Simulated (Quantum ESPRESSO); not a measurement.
**ZrSiO$_{4}$: 7 runs along one coordinate**

System: ZrSiO$_{4}$ (I4₁/amd, 12 atoms in the cell).
Method: Kohn-Sham DFT of a periodic cell, PBE, SSSP 1.3 efficiency PBE, no spin polarisation (Quantum ESPRESSO 7.5).

The 7 runs differ only in the geometry, by an even scaling of the cell at fixed fractional positions. The structure derives from an entry of the Crystallography Open Database.

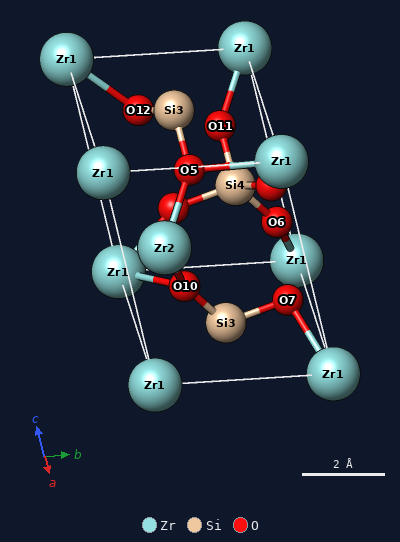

Figure 1. The structure of run 4 (ball-and-stick view of the cell of the calculation, seen at an oblique angle; atoms are numbered from 1 in the order of the input).

## Input of run 4
```
&CONTROL
  calculation = 'scf'
  prefix = 'pwscf'
  outdir = './tmp'
  pseudo_dir = './pseudo'
  tprnfor = .true.
  tstress = .true.
  disk_io = 'nowf'
/
&SYSTEM
  ibrav = 0
  nat = 12
  ntyp = 3
  ecutwfc = 55
  ecutrho = 440
  nbnd = 52
  occupations = 'smearing'
  smearing = 'fd'
  degauss = 0.00367493
/
&ELECTRONS
  conv_thr = 2.4d-09
  electron_maxstep = 120
  mixing_beta = 0.5
/
ATOMIC_SPECIES
Zr    91.2240 Zr_pbe_v1.uspp.F.UPF
Si    28.0850 Si.pbe-n-rrkjus_psl.1.0.0.UPF
O     15.9990 O.pbe-n-kjpaw_psl.0.1.UPF
CELL_PARAMETERS angstrom
  -3.3035000000    3.3035000000    2.9910000000
   3.3035000000   -3.3035000000    2.9910000000
   3.3035000000    3.3035000000   -2.9910000000
ATOMIC_POSITIONS crystal
Zr     0.0000000000    0.0000000000    0.0000000000
Zr     0.7500000000    0.2500000000    0.5000000000
Si     0.5000000000    0.5000000000    0.0000000000
Si     0.2500000000    0.7500000000    0.5000000000
O      0.6797000000    0.4958000000    0.8161000000
O      0.2458000000    0.9297000000    0.3161000000
O      0.6797000000    0.8636000000    0.1839000000
O      0.6136000000    0.9297000000    0.6839000000
O      0.0703000000    0.3864000000    0.3161000000
O      0.5042000000    0.3203000000    0.1839000000
O      0.0703000000    0.7542000000    0.6839000000
O      0.1364000000    0.3203000000    0.8161000000
K_POINTS automatic
6 6 6 0 0 0
```

Command:
```bash
OMP_NUM_THREADS=1 mpirun -n 2 pw.x -nk 2 -in pw.in > pw.out
```

Lattice vectors (Å) and fractional positions of run 4:
```
  -3.303500    3.303500    2.991000
   3.303500   -3.303500    2.991000
   3.303500    3.303500   -2.991000
Zr  0.000000  0.000000  0.000000
Zr  0.750000  0.250000  0.500000
Si  0.500000  0.500000  0.000000
Si  0.250000  0.750000  0.500000
O   0.679700  0.495800  0.816100
O   0.245800  0.929700  0.316100
O   0.679700  0.863600  0.183900
O   0.613600  0.929700  0.683900
O   0.070300  0.386400  0.316100
O   0.504200  0.320300  0.183900
O   0.070300  0.754200  0.683900
O   0.136400  0.320300  0.816100
```

Run 5 differs from it as follows:
```diff
-  -3.3035000000    3.3035000000    2.9910000000
-   3.3035000000   -3.3035000000    2.9910000000
-   3.3035000000    3.3035000000   -2.9910000000
+  -3.3253781210    3.3253781210    3.0108085243
+   3.3253781210   -3.3253781210    3.0108085243
+   3.3253781210    3.3253781210   -3.0108085243
```

## Results, with one run withheld

| run | volume per atom (Å³) | free energy per atom, from the lowest run given (meV) | pressure (GPa) | gap on the mesh (eV) |
| --- | --- | --- | --- | --- |
| 1 | 10.228 | 68.69 | 24.52 | 5.06 |
| 2 | 10.445 | 39.57 | 17.97 | 4.95 |
| 3 | 10.663 | 18.93 | 12.05 | 4.84 |
| 4 | 10.880 | 5.93 | 6.70 | 4.74 |
| 5 | 11.098 | ? | ? | ? |
| 6 | 11.316 | 0.00 | −2.49 | 4.54 |
| 7 | 11.533 | 5.79 | −6.42 | 4.44 |

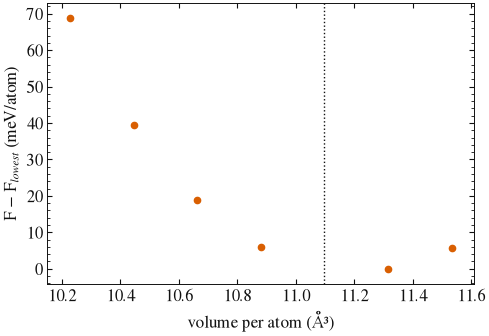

Figure 2. Free energy per atom of the runs given; the dotted line marks run 5.

Fit the runs given and predict run 5.

A cubic polynomial in V^(−2/3) (the Birch–Murnaghan form), fitted to the 6 runs given, misses them by at most 0.03 meV per atom. With x = V^(−2/3) − 0.20432 Å⁻², it reads F = 8.409 + 4060.2 x + 4.4776e+05 x² + 2.9203e+05 x³ (meV per atom). At run 5 it gives −0.16 meV per atom, and the run itself gives −0.15. The slope of the fit gives a pressure −dF/dV of 2.10 GPa there, and the run prints 1.88 GPa. The two needn't agree exactly: the fit is approximate, and the printed stress carries an error of its own. The fit has its minimum at 11.200 Å³ per atom, where V d²F/dV² gives 225 GPa. Cell shape and fractional positions are held, so this is the stiffness under even scaling; the relaxed bulk modulus wasn't computed. The gap on the mesh goes, without turning, from 5.06 eV in run 1 to 4.44 eV in run 7; run 5 has 4.64 eV. These are gaps of this functional on this mesh, which can miss the band edges; they aren't the measured gap.

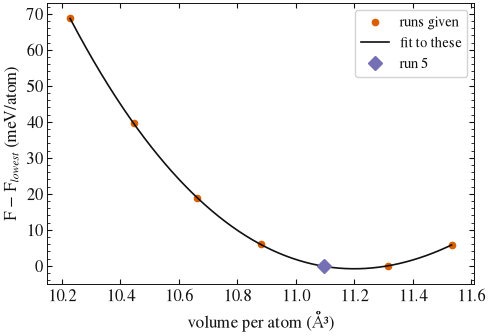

Figure 3. The fit and the withheld run.

## Some lines of the output (run 5)
```
[...]
     total energy              =    -556.07111677 Ry
     total energy              =    -556.07912754 Ry
     total energy              =    -556.08025926 Ry
     total energy              =    -556.08066999 Ry
     total energy              =    -556.08080527 Ry
     total energy              =    -556.08081367 Ry
     total energy              =    -556.08081419 Ry
     total energy              =    -556.08081424 Ry
     total energy              =    -556.08081425 Ry
     the Fermi energy is    10.7493 ev
!    total energy              =    -556.08081425 Ry
     The total energy is F=E-TS. E is the sum of the following terms:
     Computing stress (Cartesian axis) and pressure
          total   stress  (Ry/bohr**3)                   (kbar)     P=       18.75
```

Notes on the run: negative rho.

Cost: 7 timed runs behind this (PBE single point; inputs of 12 atoms) needed 2.7 to 3.3 min of wall time each (median 2.8 min), on 2 MPI ranks of Arm Neoverse V1. The hosts were shared with other jobs.
